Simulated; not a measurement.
## Electronic structure of W4S9 (cell with a defect) in real space

```
CELL_PARAMETERS angstrom
3.18775 5.52134 0.00000
6.37549 0.00000 0.00000
3.18775 1.84045 -7.47444
ATOMIC_POSITIONS crystal
W 0.99257 0.02149 0.99321
W 0.99265 0.52990 0.99340
W 0.49168 0.02906 0.98745
W 0.48393 0.52990 0.99338
S 0.39316 0.43393 0.77961
S 0.39316 0.93048 0.77954
S 0.88938 0.42717 0.79398
S 0.89667 0.93047 0.77955
S 0.25613 0.28587 0.20175
S 0.25608 0.79357 0.20154
S 0.75416 0.29147 0.20007
S 0.74866 0.79357 0.20156
S 0.97507 0.51591 0.53413
```

Computed with DFT PBE, scalar-relativistic, plane waves, PAW.

In a PAW calculation such maps are meaningful between the atoms, not at the nuclei.

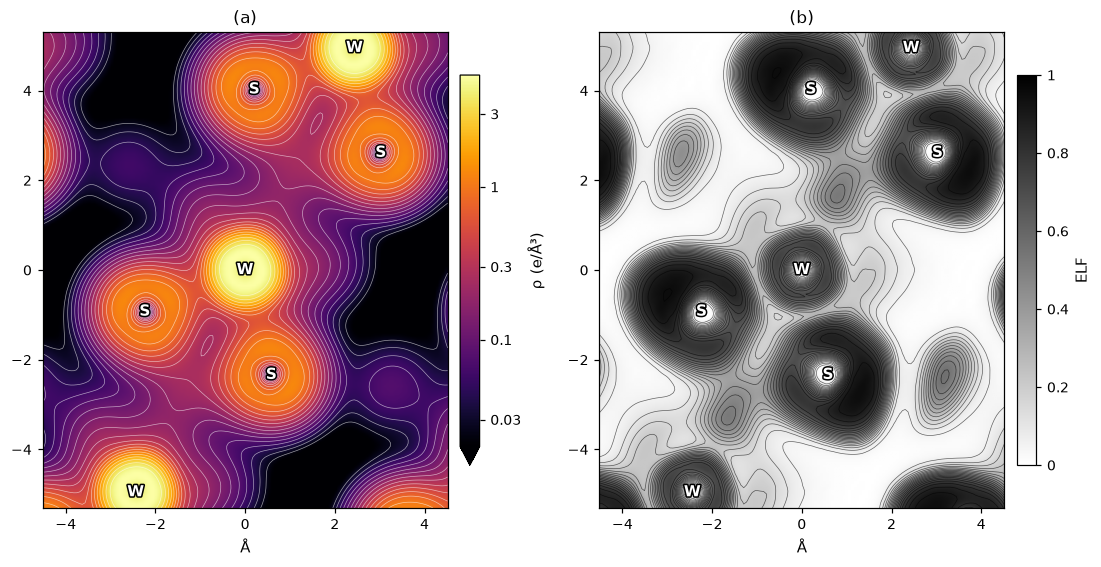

Figure 1. (a) valence pseudo-density; (b) electron localisation function on the (11̄0) plane of the calculation cell.

**Describe what can be read from this map.**

- The section cuts through W and S sites.
- W–S (2.42 Å): ρ at the midpoint is about 0.61 e/Å³; the ELF peaks at about 0.85 in the valence shell of S, 0.8 Å from its nucleus, and is about 0.50 at the midpoint.
- Between the atoms the lowest density in this plane is 0.006 e/Å³.
- The features right at W lie inside the PAW spheres, where the map follows smoothed inner orbitals and isn't to be read closely.

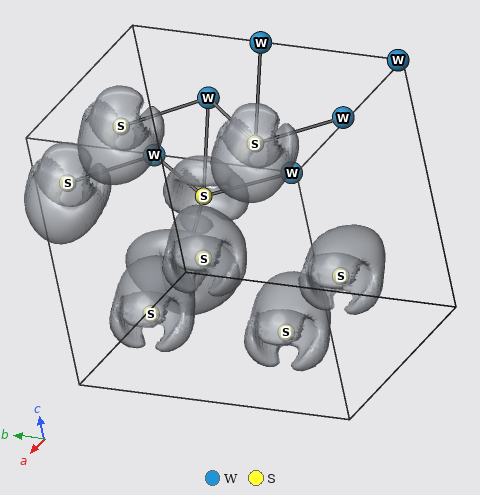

Figure 2. Isosurface of the ELF at 0.8 (grey), seen at an oblique angle. Core shells and regions of very low density are left out. Sticks mark near contacts.

**Identify the bonds, lone pairs and shells in this picture.**

The surface consists of one region between bonded S–S atoms (shared pairs) and nine regions wrapped around S (the valence shell of each), counted in one cell of 13 atoms. Any copies at cell faces, edges or corners count once. Along the contacts the grid gives the following. S–S (1.94 Å): the ELF peaks at about 0.85 between the atoms, as expected for localised, covalent bonding. W–S (2.39 Å): the ELF peaks at about 0.90 in the valence shell of S, 0.8 Å from its nucleus, and is about 0.50 at the midpoint.

**Does the calculation give a band gap?**

It is gapped, with a Kohn–Sham gap of 1.4 eV at the computed k-points, an upper bound to the gap of this method.

Time and hardware: the PBE relaxation behind this (13 atoms in its input) took 3.3 min of wall time on 4 threads of Arm Neoverse V1, with a peak memory of 0.8 GiB. Command: `dft run input.yaml --threads 4 --pin off --max-ram 10240MiB --backend cpu --events-out ev --progress --plain --runs-dir out`. The host was shared, so the time is rough. The program was a development build.
